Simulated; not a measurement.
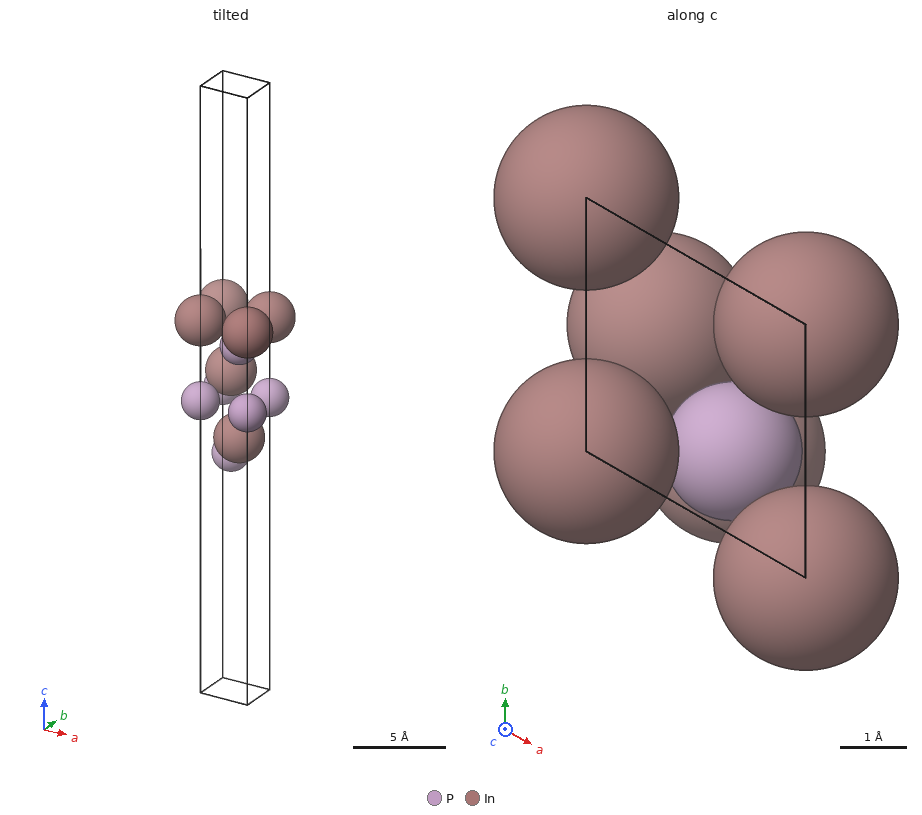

Structure drawing (space-filling), viewed slightly off an axis and along the c axis. The wireframe shows the simulation cell.

Explain the picture.

Its composition is InP. With Z = 3, the cell contains 3 In, 3 P. In takes three kinds of site: 1c with six P in a distorted octahedral arrangement at about 2.6 to 2.9 Å; 1b with six P in a distorted octahedral arrangement at about 2.6 to 2.9 Å; 1a with three P in a trigonal pyramidal arrangement at about 2.6 Å. P takes three kinds of site: 1b with three In in a trigonal pyramidal arrangement at about 2.6 Å; 1a with six In in a distorted octahedral arrangement at about 2.6 to 2.9 Å; 1c with six In in a distorted octahedral arrangement at about 2.6 to 2.9 Å.

It goes back to a structure based on an entry of the Crystallography Open Database, from which a slab or single sheet was cut. Earlier steps of the study may have refined or changed the cell and positions. It was run through an electronic-structure code as a DFT input.

Run time: the PBE+D3(BJ) single point behind this (6 atoms in its input) took 9 s of wall time on 4 threads of Intel Xeon Platinum 8488C (Sapphire Rapids), with a peak memory of 0.82 GiB. The host was shared with other jobs. The program was a development build.
